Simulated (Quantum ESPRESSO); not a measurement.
# Run report: HfTe2, relaxation of cell and atoms (part 2 of 2)

HfTe2 (P-3m1, 3 atoms in the cell); Kohn-Sham DFT of a periodic cell, rev-vdW-DF2, PseudoDojo 0.4.1 SR PBE standard, no spin polarisation (Quantum ESPRESSO 7.5); cutoff 1088.45 eV, 4×4×2 k-mesh, fermi-dirac of 0.05 eV. The structure derives from a Materials Project entry.

Geometry of the input (Å; fractional positions):
```
3.9924  0.0000  0.0000
-1.9962  3.4575  0.0000
0.0000  0.0000  7.0324
Hf 0.0000  0.0000  0.0000
Te 0.6667  0.3333  0.7527
Te 0.3333  0.6667  0.2473
```

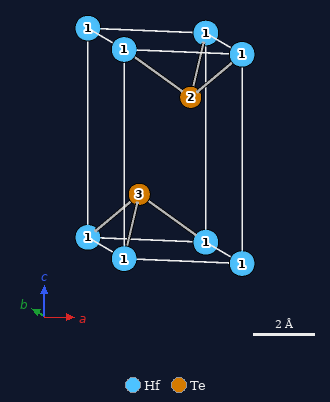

**Figure 1.** The structure as given in the input (ball-and-stick view of the cell of the calculation, seen slightly off an axis; atoms are numbered from 1 in the order of the input).

## Output, continued
```
   -53.8997 -27.2777 -27.2777 -27.2746 -27.2746 -27.2483 -27.2483 -27.2476
   -27.2476 -27.2336 -27.2326 -22.5252 -22.5029 -22.5029  -3.0875  -1.8335
     4.1218   6.8175   6.8175   8.7872   9.2828   9.2828   9.8966   9.9054
     9.9054  12.9809  12.9809  13.0899  13.5127  16.4017  16.4018

          k = 0.0000 0.0000-0.2839 (  7910 PWs)   bands (ev):

   -53.8997 -27.2780 -27.2780 -27.2744 -27.2744 -27.2480 -27.2480 -27.2478
   -27.2478 -27.2332 -27.2330 -22.5252 -22.5029 -22.5029  -2.9052  -2.1341
     5.1320   6.8032   6.8518   6.8518   9.1542   9.1542   9.8917   9.8917
    10.3646  13.2973  13.2973  13.7293  15.0191  16.3945  16.3950

          k = 0.0000 0.2887 0.0000 (  7883 PWs)   bands (ev):

   -53.8990 -27.2764 -27.2758 -27.2753 -27.2725 -27.2500 -27.2497 -27.2475
   -27.2467 -27.2323 -27.2314 -22.5374 -22.5146 -22.5101  -2.5199  -1.7077
     4.8358   5.8457   6.2844   6.9263   8.0563   8.2530   9.4722  10.9059
    10.9675  12.8501  13.0689  14.3201  15.0613  15.8041  17.0225

          k = 0.0000 0.2887-0.2839 (  7922 PWs)   bands (ev):

   -53.8990 -27.2762 -27.2760 -27.2754 -27.2725 -27.2498 -27.2492 -27.2478
   -27.2472 -27.2320 -27.2317 -22.5374 -22.5146 -22.5101  -2.3549  -1.9269
     5.3180   5.5016   6.5889   6.9053   7.6815   8.0849   9.4685  11.0424
    11.3879  12.2973  12.8712  13.9375  14.8401  16.1484  17.5028

          k = 0.0000-0.5774 0.0000 (  7912 PWs)   bands (ev):

   -53.8983 -27.2779 -27.2742 -27.2730 -27.2705 -27.2504 -27.2500 -27.2490
   -27.2464 -27.2310 -27.2303 -22.5715 -22.5172 -22.5042  -1.7488  -1.5948
     4.0544   5.6086   6.4359   6.7187   6.8020   7.7390   9.1707  11.3341
    11.3510  12.4165  13.5794  13.7950  14.8784  15.9772  16.1967

          k = 0.0000-0.5774-0.2839 (  7932 PWs)   bands (ev):

   -53.8983 -27.2780 -27.2741 -27.2727 -27.2707 -27.2505 -27.2499 -27.2486
   -27.2470 -27.2308 -27.2304 -22.5715 -22.5172 -22.5042  -1.8205  -1.5049
     3.9882   5.1508   6.4592   6.6744   7.7094   7.9684   8.9815  11.3316
    11.3626  12.7901  12.9812  13.0170  14.3723  14.4050  17.3965

          k = 0.2500 0.4330 0.0000 (  7901 PWs)   bands (ev):

   -53.8983 -27.2768 -27.2733 -27.2733 -27.2720 -27.2508 -27.2494 -27.2483
   -27.2475 -27.2310 -27.2305 -22.5577 -22.5309 -22.5043  -1.7808  -1.5766
     4.7447   5.5090   6.0235   6.2402   6.6695   7.3250  10.3785  11.0637
    11.3207  12.1665  13.4063  13.4157  16.0160  16.4316  16.7830

          k = 0.2500 0.4330-0.2839 (  7930 PWs)   bands (ev):

   -53.8983 -27.2769 -27.2733 -27.2732 -27.2719 -27.2507 -27.2492 -27.2481
   -27.2481 -27.2308 -27.2305 -22.5577 -22.5309 -22.5043  -1.6846  -1.6735
     4.6933   5.1929   6.1469   6.5339   6.9021   7.2591  10.3525  10.5057
    11.3500  12.4027  13.5007  14.5784  15.1239  15.2679  16.3406

     the Fermi energy is     9.1047 ev

!    total energy              =    -532.32092709 Ry
     estimated scf accuracy    <          5.1E-10 Ry
     smearing contrib. (-TS)   =      -0.00088864 Ry
     internal energy E=F+TS    =    -532.32003844 Ry

     The total energy is F=E-TS. E is the sum of the following terms:
     one-electron contribution =    -254.14936341 Ry
     hartree contribution      =     139.89303476 Ry
     xc contribution           =    -126.83970613 Ry
     ewald contribution        =    -291.22400366 Ry

     convergence has been achieved in  10 iterations

     Forces acting on atoms (cartesian axes, Ry/au):

     atom    1 type  1   force =     0.00000000   -0.00000000    0.00000000
     atom    2 type  2   force =    -0.00000000   -0.00000000   -0.00966824
     atom    3 type  2   force =     0.00000000    0.00000000    0.00966824

     Total force =     0.013673     Total SCF correction =     0.000190

     Computing stress (Cartesian axis) and pressure

          total   stress  (Ry/bohr**3)                   (kbar)     P=       -6.40
  -0.00007702  -0.00000000  -0.00000000          -11.33       -0.00       -0.00
  -0.00000000  -0.00007702  -0.00000000           -0.00      -11.33       -0.00
  -0.00000000  -0.00000000   0.00002362           -0.00       -0.00        3.47

     BFGS Geometry Optimization
     Energy error            =      3.9E-04 Ry
     Gradient error          =      9.7E-03 Ry/Bohr
     Cell gradient error     =      1.1E+01 kbar

     number of scf cycles    =   1
     number of bfgs steps    =   0

     enthalpy           new  =    -532.3209270855 Ry

     new trust radius        =       0.0098563788 bohr
     new conv_thr            =       0.0000000006 Ry

     new unit-cell volume =    652.94845 a.u.^3 (    96.75698 Ang^3 )
     density =      7.44297 g/cm^3

CELL_PARAMETERS (bohr)
   7.530015999  -0.000000000  -0.000000000
  -3.765008000   6.521185146   0.000000000
  -0.000000000  -0.000000000  13.297085689

ATOMIC_POSITIONS (bohr)
Hf               0.0000000000       -0.0000000000       -0.0000000000
Te               3.7650079999        2.1737283818        9.9990338052
Te              -0.0000000004        4.3474567644        3.2980518842

     NEW-OLD atomic charge density approx. for the potential
     New effective cutoffs (rho, wfc):  320.89   80.27

     Self-consistent Calculation

[... 103 further cycles ...]
     iteration #  2     ecut=    80.00 Ry     beta= 0.50
     Davidson diagonalization with overlap
     ethr =  1.67E-04,  avg # of iterations =  2.0

     total energy              =    -532.31227639 Ry
     estimated scf accuracy    <       0.03707150 Ry

     iteration #  3     ecut=    80.00 Ry     beta= 0.50
     Davidson diagonalization with overlap
     ethr =  8.43E-05,  avg # of iterations =  2.0

     total energy              =    -532.32018058 Ry
     estimated scf accuracy    <       0.02685330 Ry

     iteration #  4     ecut=    80.00 Ry     beta= 0.50
     Davidson diagonalization with overlap
     ethr =  6.10E-05,  avg # of iterations =  1.5

     total energy              =    -532.32371946 Ry
     estimated scf accuracy    <       0.00056471 Ry

     iteration #  5     ecut=    80.00 Ry     beta= 0.50
     Davidson diagonalization with overlap
     ethr =  1.28E-06,  avg # of iterations =  3.9

     total energy              =    -532.32378481 Ry
     estimated scf accuracy    <       0.00003295 Ry

     iteration #  6     ecut=    80.00 Ry     beta= 0.50
     Davidson diagonalization with overlap
     ethr =  7.49E-08,  avg # of iterations =  2.0

     total energy              =    -532.32379047 Ry
     estimated scf accuracy    <       0.00000374 Ry

     iteration #  7     ecut=    80.00 Ry     beta= 0.50
     Davidson diagonalization with overlap
     ethr =  8.50E-09,  avg # of iterations =  2.0

     total energy              =    -532.32379100 Ry
     estimated scf accuracy    <       0.00000008 Ry

     iteration #  8     ecut=    80.00 Ry     beta= 0.50
     Davidson diagonalization with overlap
     ethr =  1.86E-10,  avg # of iterations =  3.5

     total energy              =    -532.32379103 Ry
     estimated scf accuracy    <       0.00000002 Ry

     iteration #  9     ecut=    80.00 Ry     beta= 0.50
     Davidson diagonalization with overlap
     ethr =  4.32E-11,  avg # of iterations =  2.0

     total energy              =    -532.32379104 Ry
     estimated scf accuracy    <          1.9E-09 Ry

     iteration # 10     ecut=    80.00 Ry     beta= 0.50
     Davidson diagonalization with overlap
     ethr =  4.33E-12,  avg # of iterations =  2.0

     total energy              =    -532.32379104 Ry
     estimated scf accuracy    <          5.7E-11 Ry

     iteration # 11     ecut=    80.00 Ry     beta= 0.50
     Davidson diagonalization with overlap
     ethr =  1.31E-13,  avg # of iterations =  2.9

     End of self-consistent calculation

          k = 0.0000 0.0000 0.0000 (  7405 PWs)   bands (ev):

   -52.7934 -26.3481 -26.3481 -26.3458 -26.3458 -26.3234 -26.3234 -26.3223
   -26.3223 -26.3117 -26.3103 -21.4341 -21.4010 -21.4010  -2.2941  -0.9346
     4.7370   7.9892   7.9892   9.9279  10.4650  10.4650  10.7174  10.9896
    10.9896  13.8520  13.8520  14.3428  14.6351  17.5726  17.5726

          k =-0.0000-0.0000-0.2915 (  7392 PWs)   bands (ev):

   -52.7934 -26.3489 -26.3489 -26.3450 -26.3450 -26.3229 -26.3229 -26.3227
   -26.3227 -26.3110 -26.3110 -21.4341 -21.4010 -21.4010  -1.9730  -1.4384
     6.1175   7.3894   8.0499   8.0499  10.2448  10.2448  10.9687  10.9687
    11.3781  14.3193  14.3193  14.9674  16.2642  17.6091  17.6091

          k = 0.0000 0.2946 0.0000 (  7418 PWs)   bands (ev):

   -52.7925 -26.3478 -26.3465 -26.3458 -26.3430 -26.3250 -26.3244 -26.3226
   -26.3214 -26.3101 -26.3089 -21.4427 -21.4215 -21.4099  -1.6833  -0.7728
     5.5468   6.8540   7.2612   8.0691   9.1396   9.1519  10.3996  11.8486
    12.0503  14.0639  14.1255  15.4461  16.1722  17.1018  18.2339

          k = 0.0000 0.2946-0.2915 (  7416 PWs)   bands (ev):

   -52.7925 -26.3472 -26.3469 -26.3459 -26.3428 -26.3247 -26.3233 -26.3232
   -26.3224 -26.3096 -26.3092 -21.4427 -21.4215 -21.4099  -1.3939  -1.1467
     6.2247   6.3916   7.5899   8.0221   8.4659   9.2055  10.4559  12.1741
    12.4332  13.3735  13.8222  14.9739  15.7882  17.5313  18.5166

          k =-0.0000-0.5891-0.0000 (  7392 PWs)   bands (ev):

   -52.7916 -26.3493 -26.3454 -26.3438 -26.3402 -26.3250 -26.3246 -26.3245
   -26.3208 -26.3084 -26.3074 -21.4838 -21.4187 -21.4092  -0.7861  -0.6689
     4.9074   6.5043   7.2773   7.4583   7.8983   8.7647  10.0668  12.5667
    12.6713  13.2532  14.6827  14.8302  16.0977  16.8789  17.1891

          k =-0.0000-0.5891-0.2915 (  7400 PWs)   bands (ev):

   -52.7916 -26.3498 -26.3449 -26.3426 -26.3411 -26.3260 -26.3238 -26.3235
   -26.3222 -26.3080 -26.3076 -21.4838 -21.4187 -21.4092  -0.9131  -0.5104
     4.8371   5.8617   7.2928   7.6831   8.7774   9.1543   9.8106  12.5640
    12.6861  13.7505  13.8042  13.8791  15.2290  15.6014  18.6607

          k = 0.2551 0.4418 0.0000 (  7391 PWs)   bands (ev):

   -52.7916 -26.3479 -26.3441 -26.3435 -26.3425 -26.3255 -26.3243 -26.3235
   -26.3220 -26.3084 -26.3077 -21.4673 -21.4352 -21.4093  -0.8628  -0.6055
     5.6615   6.4147   6.7722   7.1990   7.5781   8.2466  11.4455  12.1092
    12.5959  13.2015  14.1877  14.4710  17.0649  17.7628  17.9724

          k = 0.2551 0.4418-0.2915 (  7382 PWs)   bands (ev):

   -52.7915 -26.3483 -26.3439 -26.3438 -26.3421 -26.3256 -26.3242 -26.3233
   -26.3226 -26.3080 -26.3077 -21.4673 -21.4352 -21.4093  -0.7779  -0.6913
     5.5787   5.9998   7.1507   7.4006   7.9342   8.0833  11.3421  11.3984
    12.6255  13.4346  14.5681  15.6382  16.3449  16.5046  17.4697

     the Fermi energy is    10.0388 ev

!    total energy              =    -532.32379104 Ry
     estimated scf accuracy    <          2.2E-12 Ry
     smearing contrib. (-TS)   =      -0.00061479 Ry
     internal energy E=F+TS    =    -532.32317625 Ry

     The total energy is F=E-TS. E is the sum of the following terms:
     one-electron contribution =    -229.64112207 Ry
     hartree contribution      =     129.21733472 Ry
     xc contribution           =    -126.88232234 Ry
     ewald contribution        =    -305.01706655 Ry

     convergence has been achieved in  11 iterations

     Forces acting on atoms (cartesian axes, Ry/au):

     atom    1 type  1   force =    -0.00000000    0.00000000   -0.00000000
     atom    2 type  2   force =     0.00000000    0.00000000   -0.00004291
     atom    3 type  2   force =    -0.00000000   -0.00000000    0.00004291

     Total force =     0.000061     Total SCF correction =     0.000009
     SCF correction compared to forces is large: reduce conv_thr to get better values

     Computing stress (Cartesian axis) and pressure

          total   stress  (Ry/bohr**3)                   (kbar)     P=        0.06
   0.00000028   0.00000000  -0.00000000            0.04        0.00       -0.00
   0.00000000   0.00000028  -0.00000000            0.00        0.04       -0.00
   0.00000000   0.00000000   0.00000062            0.00        0.00        0.09

=------------------------------------------------------------------------------=
   JOB DONE.
=------------------------------------------------------------------------------=
```

## Summary

| quantity | value |
| --- | --- |
| outcome | converged |
| space group (tolerance 0.01 Å) | P-3m1 (164) |
| electrons treated | 44 |
| free energy | −7242.6341 eV |
| Fermi energy | 10.039 eV |
| gap on the k-point mesh | none (metallic) |
| pressure | 0.01 GPa |
| final volume | 90.78 Å³ |
| largest force (length of the vector) at the end | 0.001 eV/Å |
| final cell | a = 3.913 Å, b = 3.913 Å, c = 6.847 Å, α = 90.00°, β = 90.00°, γ = 120.00° |
| hardware | 1 thread of Intel Xeon (Sapphire Rapids), 16 GiB of memory available, shared host |
| wall time | 7.4 min |
| peak memory | 0.22 GiB |

Further notes kept with the run: potentials made for another functional. Notes on the run: SCF correction compared to forces is large. Points of doubt noted for this run: coarse mesh; potentials made for another functional. Spin–orbit coupling is left out, which matters for Hf.
